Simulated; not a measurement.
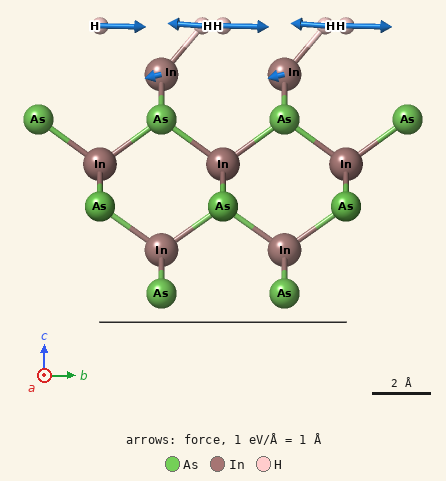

Starting geometry of a slab of composition In₃As₃H₂ (cut from the F-43m phase) with the computed forces as blue arrows. Style: ball-and-stick. Shown: the 2 × 2 repeat of the cell, outlined in the plane, without the vacuum, along the a axis.

Case: H2 put at a bridge In-In site. The slab is the (1 0 0) face of InAs with H2 on it. 3 atoms are held fixed.

Computed with DFT PBEsol, scalar-relativistic, plane waves, PAW.

Input
```yaml
crystal:
  lattice:
    - [4.304488435, 0.0, 0.0]
    - [0.0, 4.304488435, 0.0]
    - [0.0, 0.0, 26.6093324049]
  atoms:
    - { symbol: As, position: [0.0, 0.5, 0.3194368002] }
    - { symbol: In, position: [0.5, 0.5, 0.3766297601] }
    - { symbol: As, position: [0.5, 0.0, 0.43382272] }
    - { symbol: In, position: [0.0, 0.0, 0.489438032] }
    - { symbol: As, position: [0.0, 0.5, 0.5482065606] }
    - { symbol: In, position: [0.5, 0.5, 0.6074784764] }
    - { symbol: H, position: [0.5, 1.0, 0.6713658364] }
    - { symbol: H, position: [0.4529775456, 0.8322283465, 0.6713658364] }
basis:
  ecutwfc: 420
kpoints:
  mp_grid: { grid: [7, 7, 1] }
hamiltonian:
  xc: pbesol
scf:
  occupations: { method: gaussian, width: 0.1 }
output:
  forces: true
  eigenvalues: true
  write_density: true
  write_potential: true
  elf: true
  volumetric_format: npy
relax:
  adjacent_minimum: "off"
  f_tol: 0.03
  max_steps: 70
  constraints: [{ sites: [0, 1, 2] }]
efield:
  axis: 3
  dipole_correction: true
  ramp_width: 0.04
```

Launched with:
```bash
dft run input.yaml --threads 4 --pin off --max-ram 10240MiB --backend cpu --events-out ev --progress --plain --runs-dir out
```

> Is this structure relaxed? If not, where do the atoms go?

It isn't relaxed: the largest force vector, on H7, is 1.65 eV/Å. The final displacements have little in common with the starting forces (cosine between the two patterns 0.01). The energy falls by 0.379 eV per cell of the calculation in 17 accepted moves (18 points after the start). The largest force component left free by the constraints goes from 1.6 to 0.022 eV/Å. The line search rejected the trial step at point 17 of the run, counted from 0. The forces were under the threshold at step 14 (counted from 0), but the run went on from there. The largest move is that of In6, 1.89 Å at 66° to the normal (−c side). Largest moves by element: In 1.89 Å, H 1.79 Å, As 0.31 Å. The cell doesn't change. Some distances before and after: In6–H8 2.231 → 3.604 Å, In4–As5 2.660 → 2.866 Å, As5–In6 2.668 → 2.848 Å, In4–As5 (another image) 2.660 → 2.821 Å. Among the angles between lasting bonds that change: In4–As5–In6 110.3° → 68.4°, In4–As5–In6 110.3° → 126.1°, In4–As5–In4 108.0° → 98.4°. The run took 7 min on 4 threads of Arm Neoverse V1, with other jobs on the host, peak memory 1.1 GiB.

Limits of the set-up: the periodic images lie only 4.3 Å apart, so the values are limited by the cell's size.
